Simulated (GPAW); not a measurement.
The GPAW input:

```python
from ase import Atoms
from ase.dft.bandgap import bandgap
from ase.io import write
from ase.units import GPa
from gpaw import GPAW, PW, setup_paths

setup_paths.insert(0, '.')

atoms = Atoms(['Se', 'Se', 'Ti', 'Ti'],
              cell=[[4.178357, 0.0, 0.0],
                    [0.0, 4.178357, 0.0],
                    [0.0, 0.0, 5.984423]],
              scaled_positions=[[0.0, 0.5, 0.760556],
                                [0.5, 0.0, 0.239444],
                                [0.0, 0.0, 0.0],
                                [0.5, 0.5, 0.0]],
              pbc=True)

calc = GPAW(mode=PW(600),
            xc='PBEsol',
            kpts={'size': (6, 6, 4), 'gamma': True},
            occupations={'name': 'fermi-dirac', 'width': 0.05},
            setups={'Ti': ':d,4.0'},
            nbands=34,
            convergence={'density': 1e-05, 'energy': 1e-05},
            maxiter=150,
            txt='gpaw.txt')
atoms.calc = calc
energy = atoms.get_potential_energy()
forces = atoms.get_forces()
stress = atoms.get_stress()
calc.write('gs.gpw')
write('result.traj', atoms)
print(f'Energy: {energy:.6f} eV')
print('Forces (eV/A):')
print(forces.round(4))
print('Stress (GPa):', (stress / GPa).round(3))
print('Fermi level:', round(calc.get_fermi_level(), 4), 'eV')
print(f'Gap: {bandgap(calc)[0]:.4f} eV, direct: {bandgap(calc, direct=True)[0]:.4f} eV')

path = atoms.cell.bandpath('GXMGZRAZ,XR,MA', npoints=80, eps=1e-4)
bs_calc = calc.fixed_density(kpts=path, symmetry='off', nbands=54,
                             convergence={'bands': 'CBM+6.0', 'eigenstates': 1e-6}, txt='bands.txt')
bs = bs_calc.band_structure()
bs.write('bs.json')
print(f'Gap on the path: {bandgap(bs_calc)[0]:.4f} eV')
```

System: TiSe, space group P4/nmm (No. 129), 4 atoms in the cell.

Computed with GPAW: PBEsol, Ti d U = 4 eV, PAW data sets generated in the run's folder for this functional, no spin polarisation, no spin-orbit coupling, 6×6×4 k mesh, 600 eV cutoff, Fermi-Dirac smearing of 0.05 eV.

Predict the main features of the band structure. The path is Γ–X–M–Γ–Z–R–A–Z|X–R|M–A.

A metal: 3 bands cross the Fermi level along this path. Bands cross the Fermi level on Γ–X, X–M, M–Γ, Z–R, R–A and A–Z, and not on Γ–Z, X–R and M–A. At R the nearest levels lie 0.40 eV below and 0.52 eV above the Fermi level.

U without spin polarisation on a metal has little footing. Spin-orbit coupling is left out, which matters for Se. The k mesh is thin for a metal, so its Fermi level is uncertain. The cell comes from a database of computed structures, and whether it is the stable form of this composition wasn't checked. Bands are joined in order of energy, so crossings between the computed points show as kinks or gaps.

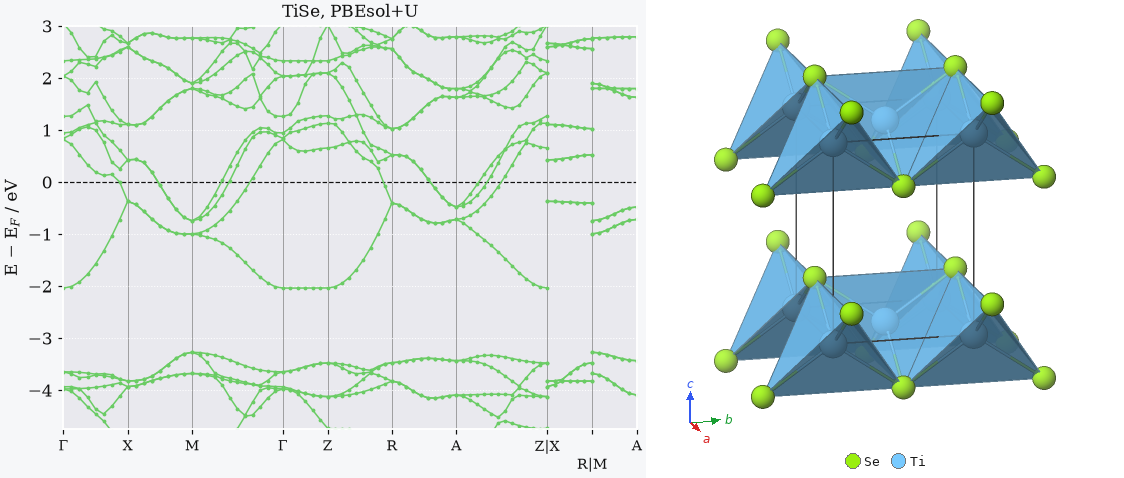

Band structure, beside the structure. Energies are counted from the Fermi level.

Time and hardware: the PBEsol+U band structure behind this (4 atoms in its input) took 3.9 min of wall time on one thread of Arm Neoverse V1. The host was shared with other jobs.
